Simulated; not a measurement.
**Single-point calculation, with input and output: MoTe$_{2}$**

MoTe$_{2}$ (12 atoms in the cell), computed with DFT LDA, scalar-relativistic, plane waves, PAW, no spin polarisation.

The structure derives from a Materials Project entry. Figures and captions count atoms from 1; the log counts them from 0 in places.

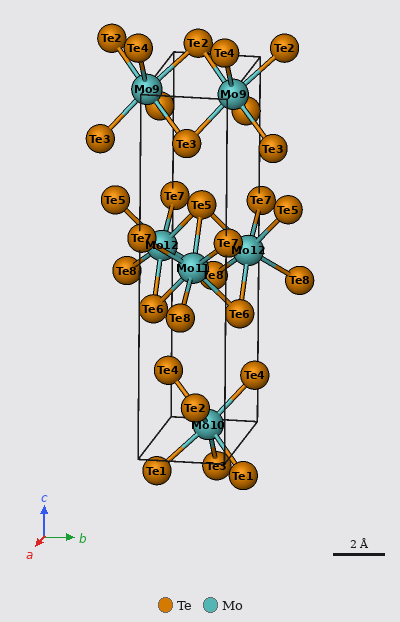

**Figure 1.** The input geometry (ball-and-stick view of the cell of the calculation, seen slightly off an axis; bonded neighbours outside the cell are drawn too; atoms are numbered from 1 in the order of the input).

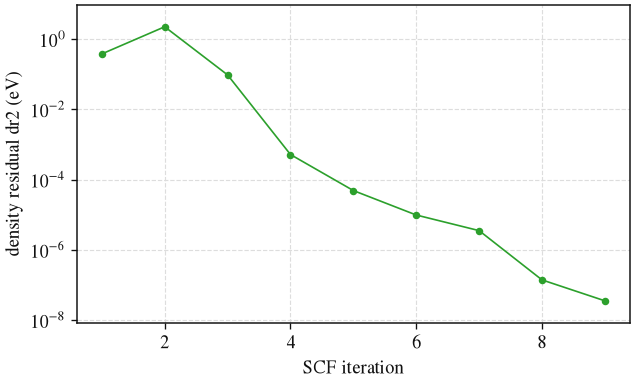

**Figure 2.** Convergence of the self-consistent field: density residual dr2 against the SCF iteration. The residual comes down, with one marked jump up, by a factor of about 6, at step 2.

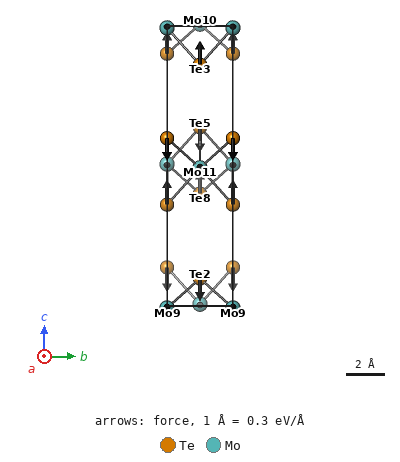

**Figure 3.** Forces on the atoms as black arrows (ball-and-stick view of the cell of the calculation, along the a axis; atoms are numbered from 1 in the order of the input). The largest act on Te5, Te6 (0.40 eV/Å); Te4 (0.39 eV/Å); Te3 (0.38 eV/Å); Te2, Te7, Te8 (0.36 eV/Å), among others. The geometry is not a stationary point of this energy.

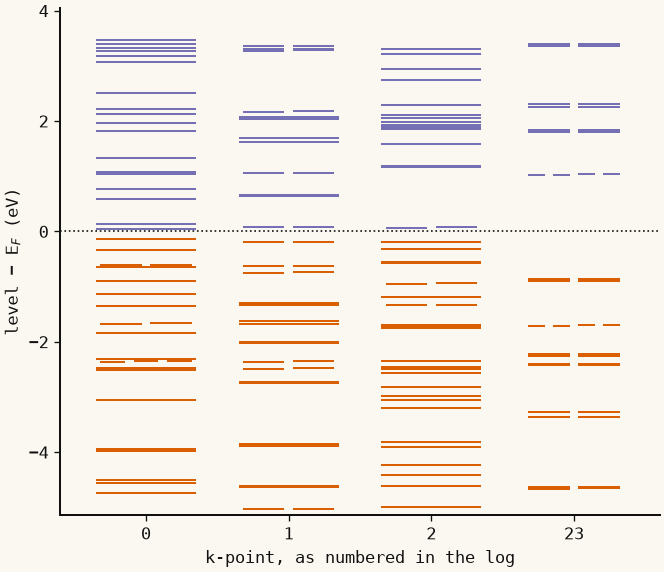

**Figure 4.** Kohn–Sham levels near the Fermi level (dotted) at the few k-points that the log prints; levels within 0.02 eV of each other stand side by side. The system is metallic on the full mesh.

The input that produced these results follows, with the program's output.

The input:
```yaml
crystal:
  lattice:
    - [6.3464495577, 0.0, 0.0]
    - [0.0, 3.49421554, 0.0]
    - [-0.5490254083, 0.0, 14.8561586148]
  atoms:
    - { symbol: Te, position: [0.41934698, 0.0, 0.90115399] }
    - { symbol: Te, position: [0.58109276, 0.5, 0.09854983] }
    - { symbol: Te, position: [0.90945389, 0.5, 0.86175202] }
    - { symbol: Te, position: [0.09104745, 0.0, 0.13792275] }
    - { symbol: Te, position: [0.43253951, 0.5, 0.63827401] }
    - { symbol: Te, position: [0.56720469, 0.0, 0.36206281] }
    - { symbol: Te, position: [0.93626097, 0.0, 0.59892358] }
    - { symbol: Te, position: [0.06308657, 0.5, 0.40139181] }
    - { symbol: Mo, position: [0.81900395, 0.0, 0.99308972] }
    - { symbol: Mo, position: [0.1814915, 0.5, 0.00653163] }
    - { symbol: Mo, position: [0.6797845, 0.5, 0.49352002] }
    - { symbol: Mo, position: [0.31968622, 0.0, 0.50682682] }
basis:
  ecutwfc: 420
kpoints:
  mp_grid: { grid: [4, 6, 2] }
hamiltonian:
  xc: lda
scf:
  occupations: { method: gaussian, width: 0.1 }
output:
  forces: true
  stress: true
  eigenvalues: true
```

Run as:
```bash
dft run input.yaml --threads 2 --pin off --max-ram 5120MiB --backend cpu --events-out ev --progress --plain --runs-dir out
```

Log:
```
Engine: dft, aarch64-unknown-linux-gnu
Pseudopotentials: kind: paw
Pseudopotential: Te, paw, valence charge 16, recommended cutoff 420 eV (normal), Te.paw
Pseudopotential: Mo, paw, valence charge 14, recommended cutoff 420 eV (normal), Mo.paw
Functional definition: SPW92
  exchange = slater_x
  correlation = pw_c
Crystal: 12 atoms, lattice volume = 329.448 Å³
Basis set: ecut = 420 eV, 6429 PW (Γ)
Bands: 111, of which v1, the nominal top of the filled ones, is band 92 counted from 1 (91 counted from 0)
Symmetry: 2 space group operations
Space group: Pm (ITA 6), of the structure as read, at distance tolerance 6.9e-5 Å
k-points: 24 of 48 (time reversal used)
Non-local potential: Te, projectors of the file, l = 0: 2, l = 1: 2, l = 2: 2, l = 3: 2
Non-local potential: Mo, projectors of the file, l = 0: 3, l = 1: 2, l = 2: 2, l = 3: 1
PAW form: soft (Blöchl's): semilocal exchange-correlation on the pseudo side does not see the compensation charge
PAW frozen core: Te, regenerated for the run's functional, and the local potential with it (the file was generated under x = pbe(κ = 0.804, μ = 0.2195149727645171), c = pbe(β = 0.06672455060314922))
PAW frozen core: Mo, regenerated for the run's functional, and the local potential with it (the file was generated under x = pbe(κ = 0.804, μ = 0.2195149727645171), c = pbe(β = 0.06672455060314922))
PAW one-centre angular grid: Te, 590 points (default); XC on 64 Gauss nodes
PAW one-centre angular grid: Mo, 590 points (default); XC on 64 Gauss nodes
Initial density: superposition of atomic densities (neutral atoms: chi_scale 0, normalization atom), corrected by the library's trained network
Initial wavefunctions: pseudopotential atomic-orbital guess
Functional: x = slater, c = lda
SCF iter   1: F=—  HF=-73991.942394 eV  |F-HF|=—  |Δ(HF+E_count)|=         —  Δρ=8.46e-3  dr2=3.81e-1  ethr=1.77e-3  ⟨swp⟩=6.6  Hψ=9930  notcnv=0  defer=2
preconditioner: auto → LDOS  [metal: Δε(μ)=0.052 eV  Ē_g=7.116 eV  σ=0.100 eV  W_gap=0.29  n_scr=92 (ndim 8)  ℏωp=17.4 eV  f_vac=0.086  D(μ)=2.34/eV (n_scr^D=10)  β→1.0]
SCF iter   2: F=—  HF=-73992.130856 eV  |F-HF|=—  |Δ(HF+E_count)|=   1.88e-1  Δρ=1.35e-2  dr2=2.26e0  ethr=2.07e-4  ⟨swp⟩=2.5  Hψ=3996  notcnv=0  defer=295  recentre
SCF iter   3: F=—  HF=-73991.911449 eV  |F-HF|=—  |Δ(HF+E_count)|=   2.19e-1  Δρ=4.23e-3  dr2=9.62e-2  ethr=2.07e-4  ⟨swp⟩=2.1  Hψ=3206  notcnv=0  defer=295
SCF iter   4: F=—  HF=-73991.901579 eV  |F-HF|=—  |Δ(HF+E_count)|=   9.87e-3  Δρ=3.40e-4  dr2=5.20e-4  ethr=5.23e-5  ⟨swp⟩=1.4  Hψ=3044  notcnv=0  defer=129
SCF iter   5: F=—  HF=-73991.901484 eV  |F-HF|=—  |Δ(HF+E_count)|=   9.50e-5  Δρ=1.01e-4  dr2=4.90e-5  ethr=2.82e-7  ⟨swp⟩=2.0  Hψ=3818  notcnv=0  defer=129
SCF iter   6: F=—  HF=-73991.901351 eV  |F-HF|=—  |Δ(HF+E_count)|=   1.33e-4  Δρ=3.63e-5  dr2=9.86e-6  ethr=2.66e-8  ⟨swp⟩=2.0  Hψ=3936  notcnv=0  defer=74
SCF iter   7: F=—  HF=-73991.901351 eV  |F-HF|=—  |Δ(HF+E_count)|=   3.70e-7  Δρ=1.75e-5  dr2=3.54e-6  ethr=5.36e-9  ⟨swp⟩=2.0  Hψ=3044  notcnv=0  defer=74
SCF iter   8: F=—  HF=-73991.901351 eV  |F-HF|=—  |Δ(HF+E_count)|=   2.75e-7  Δρ=5.00e-6  dr2=1.40e-7  ethr=1.93e-9  ⟨swp⟩=2.0  Hψ=2902  notcnv=0  defer=74
SCF iter   9: F=-73991.901351 eV  HF=-73991.901351 eV  |F-HF|=2.83e-8  |Δ(HF+E_count)|=   3.03e-9  Δρ=2.46e-6  dr2=3.55e-8  ethr=5.43e-11  ⟨swp⟩=10.1  Hψ=10688  notcnv=0
SCF 1 converged in 9 iterations: F = -73991.901351 eV  dr2 = 3.55e-8
  greatest PAW one-centre occupation: 0.999 electrons in one spin orbital (limit 2), on the Te atom at site 2 (counted from 0), in its partial waves of l = 2
SCF converged after 9 iterations
Free energy (F): -73991.901351 eV
Harris-Foulkes:  -73991.901351 eV  (|F-HF|=2.83e-8)
Internal energy: -73991.889629 eV  (E = F + TS)
E sigma→0 (E₀):  -73991.895490 eV
Entropy (-TS):   -0.011722 eV (-0.977 meV/atom)
Fermi energy:    10.735791 eV
--- Per-component energies (eV) ---
  E_band       = -2615.987131
  E_kinetic    = 3221.471278
  E_local      = -17949.222461  (includes V_loc(G=0)·N_el)
  E_nonlocal   = -1843.262393
  E_hartree    = 9681.618974
  E_xc         = -1720.529838
  E_vxc        = -1753.682727  (∫ρ·V_xc dr)
  E_paw        = -48440.964798  (= ΣΔE_a)
  E_vpaw       = -3654.525507  (= ΣTr[D̂ρ^β])
  E_aug_tail   = -0.001486  (compensation charges beyond the density's cutoff)
  E_ewald      = -16948.319459
  E_core_change = 7.320554  (= ΣΔE_core)
  E_smearing   = -0.011722  (= −TS)
  E_closure    = -0.000000  (closes the sum)
  Σ components = -73991.901351   (vs F -73991.901351, Δ=0.00e0)
--- Forces (eV/Å), atoms counted from 1 ---
  atom   1  Te     0.02095012    -0.00000000     0.35307258
  atom   2  Te    -0.01840071     0.00000000    -0.35832307
  atom   3  Te    -0.00954573    -0.00000000     0.38387486
  atom   4  Te     0.00892862     0.00000000    -0.39404797
  atom   5  Te    -0.01324571     0.00000000    -0.39886902
  atom   6  Te     0.00333659    -0.00000000     0.40111425
  atom   7  Te     0.01519250     0.00000000    -0.36014338
  atom   8  Te    -0.00668172    -0.00000000     0.36169633
  atom   9  Mo     0.09951250    -0.00000000     0.04808346
  atom  10  Mo    -0.10147778     0.00000000    -0.03302070
  atom  11  Mo    -0.09936587     0.00000000     0.03733623
  atom  12  Mo     0.10084981    -0.00000000    -0.04077161
  max |Σ_I F_I| component: 5.26e-5 eV/Å
--- Stress (GPa, compression-positive) ---
       -4.626317      -0.000000      -0.000244
       -0.000000      -5.036131       0.000000
       -0.000244       0.000000      -4.076662
  P = ⅓ Tr σ = -4.5797 GPa (-45.797 kbar)
--- Band table (eV; the first three rows and the last of 24) ---
  k-point 0: bands = ["-50.1561", "-50.1465", "-50.0969", "-50.0874", "-26.0525", "-26.0445", "-26.0421", "-26.0356", "-26.0355", "-26.0340", "-26.0249", "-26.0248", "-26.0095", "-26.0027", "-25.9989", "-25.9943", "-25.9921", "-25.9838", "-25.9804", "-25.9718", "-25.9698", "-25.9694", "-25.9609", "-25.9585", "-25.9073", "-25.9041", "-25.8987", "-25.8956", "-25.8925", "-25.8903", "-25.8841", "-25.8819", "-25.8505", "-25.8419", "-25.8396", "-25.8310", "-25.8078", "-25.8003", "-25.7990", "-25.7917", "-25.7915", "-25.7876", "-25.7828", "-25.7788", "-24.4437", "-24.4341", "-24.3731", "-24.3640", "-24.3336", "-24.3242", "-24.2097", "-24.2009", "-24.1642", "-24.1545", "-24.0182", "-24.0088", "-2.1759", "-2.0449", "-1.2656", "-1.0531", "-0.4046", "-0.3204", "-0.2049", "-0.1054", "5.0938", "5.2412", "5.4182", "6.0010", "6.1676", "6.2333", "6.7600", "6.7927", "7.6786", "8.2328", "8.2663", "8.3745", "8.3857", "8.3917", "8.4322", "8.8958", "9.0577", "9.0771", "9.3795", "9.6062", "9.8311", "10.0874", "10.1268", "10.1285", "10.4077", "10.5966", "10.7781", "10.8720", "11.3242", "11.4974", "11.7807", "11.8131", "12.0687", "12.5542", "12.6975", "12.8688", "12.9535", "13.2384", "13.8090", "13.9163", "14.0097", "14.0529", "14.1260", "14.1995", "15.2148", "15.3533", "15.4773"]
  k-point 1: bands = ["-50.1561", "-50.1465", "-50.0969", "-50.0874", "-26.0525", "-26.0445", "-26.0421", "-26.0356", "-26.0355", "-26.0340", "-26.0249", "-26.0248", "-26.0095", "-26.0027", "-25.9989", "-25.9943", "-25.9921", "-25.9838", "-25.9804", "-25.9718", "-25.9698", "-25.9694", "-25.9609", "-25.9585", "-25.9073", "-25.9041", "-25.8987", "-25.8956", "-25.8925", "-25.8903", "-25.8841", "-25.8819", "-25.8505", "-25.8419", "-25.8396", "-25.8309", "-25.8078", "-25.8003", "-25.7990", "-25.7917", "-25.7915", "-25.7876", "-25.7828", "-25.7788", "-24.4437", "-24.4341", "-24.3731", "-24.3640", "-24.3336", "-24.3242", "-24.2097", "-24.2009", "-24.1642", "-24.1545", "-24.0182", "-24.0088", "-2.1209", "-2.1131", "-1.1577", "-1.1477", "-0.3812", "-0.3739", "-0.1434", "-0.1376", "5.1555", "5.1660", "5.7048", "5.7126", "6.1001", "6.1278", "6.8391", "6.8799", "7.9812", "8.0103", "8.2461", "8.2524", "8.3770", "8.3832", "8.7063", "8.7304", "9.0579", "9.1043", "9.4078", "9.4379", "9.9904", "9.9940", "10.1032", "10.1152", "10.5426", "10.5483", "10.8209", "10.8239", "11.3734", "11.3972", "11.7936", "11.8007", "12.3638", "12.4258", "12.7728", "12.8051", "12.9044", "12.9127", "14.0037", "14.0188", "14.0374", "14.0388", "14.0889", "14.0892", "15.3939", "15.5547", "15.6129"]
  k-point 2: bands = ["-50.1509", "-50.1413", "-50.0996", "-50.0901", "-26.0485", "-26.0397", "-26.0381", "-26.0378", "-26.0359", "-26.0291", "-26.0271", "-26.0252", "-26.0113", "-26.0052", "-26.0008", "-25.9946", "-25.9929", "-25.9823", "-25.9809", "-25.9721", "-25.9703", "-25.9699", "-25.9613", "-25.9591", "-25.9019", "-25.8992", "-25.8950", "-25.8934", "-25.8929", "-25.8906", "-25.8865", "-25.8844", "-25.8515", "-25.8429", "-25.8422", "-25.8336", "-25.8076", "-25.8007", "-25.7987", "-25.7919", "-25.7910", "-25.7872", "-25.7821", "-25.7783", "-24.4420", "-24.4323", "-24.4047", "-24.3955", "-24.3184", "-24.3090", "-24.2338", "-24.2249", "-24.1495", "-24.1399", "-24.0214", "-24.0120", "-1.8766", "-1.7469", "-1.0736", "-0.8752", "-0.2720", "-0.1988", "-0.0222", "0.0680", "5.3990", "5.5336", "5.7329", "6.1184", "6.3132", "6.5063", "6.8227", "6.9233", "7.5316", "7.6869", "7.7569", "7.9231", "8.1708", "8.2438", "8.2774", "8.3805", "8.9822", "9.0254", "9.0468", "9.4080", "9.4092", "9.5540", "9.7897", "9.7970", "10.1603", "10.1878", "10.4117", "10.5441", "10.7981", "10.8137", "11.8984", "11.9274", "12.3157", "12.5867", "12.6260", "12.6708", "12.7252", "12.7888", "12.8493", "13.0259", "13.4879", "13.6839", "13.9531", "14.0495", "15.5269", "15.6203", "16.1041"]
  k-point 23: bands = ["-50.1213", "-50.1213", "-50.1118", "-50.1118", "-26.0481", "-26.0481", "-26.0374", "-26.0374", "-26.0245", "-26.0245", "-26.0150", "-26.0150", "-26.0141", "-26.0141", "-26.0045", "-26.0045", "-25.9860", "-25.9859", "-25.9754", "-25.9753", "-25.9717", "-25.9716", "-25.9609", "-25.9608", "-25.9007", "-25.9005", "-25.8922", "-25.8920", "-25.8841", "-25.8840", "-25.8755", "-25.8755", "-25.8523", "-25.8519", "-25.8436", "-25.8434", "-25.8039", "-25.8035", "-25.7950", "-25.7947", "-25.7875", "-25.7870", "-25.7786", "-25.7783", "-24.4890", "-24.4886", "-24.4796", "-24.4795", "-24.2609", "-24.2608", "-24.2514", "-24.2514", "-24.0767", "-24.0767", "-24.0673", "-24.0673", "-0.2217", "-0.2211", "-0.1950", "-0.1942", "0.1732", "0.1743", "0.1855", "0.1866", "5.0476", "5.0481", "5.0685", "5.0689", "6.0763", "6.0773", "6.1100", "6.1107", "7.3691", "7.3701", "7.4601", "7.4617", "8.3083", "8.3096", "8.3298", "8.3311", "8.4777", "8.4786", "8.5074", "8.5082", "9.0291", "9.0293", "9.0465", "9.0470", "9.8434", "9.8435", "9.8741", "9.8743", "11.7572", "11.7583", "11.7678", "11.7681", "12.5329", "12.5339", "12.5696", "12.5700", "12.9961", "12.9970", "13.0413", "13.0414", "14.0884", "14.0905", "14.1239", "14.1252", "15.2235", "15.2245", "15.3216"]
```

Summary:

| quantity | value |
| --- | --- |
| outcome | converged |
| space group (tolerance 0.01 Å) | Pm (6) |
| electrons treated | 184 |
| free energy | −73991.9014 eV |
| Fermi energy | 10.736 eV |
| gap on the k-point mesh | none (metallic) |
| pressure | −4.58 GPa |
| largest force (length of the vector) | 0.401 eV/Å |
| hardware | 2 threads of Arm Neoverse V1, 24 GiB of memory available, shared host |
| wall time | 49 s (CPU time 96 s) |
| peak memory | 0.97 GiB |
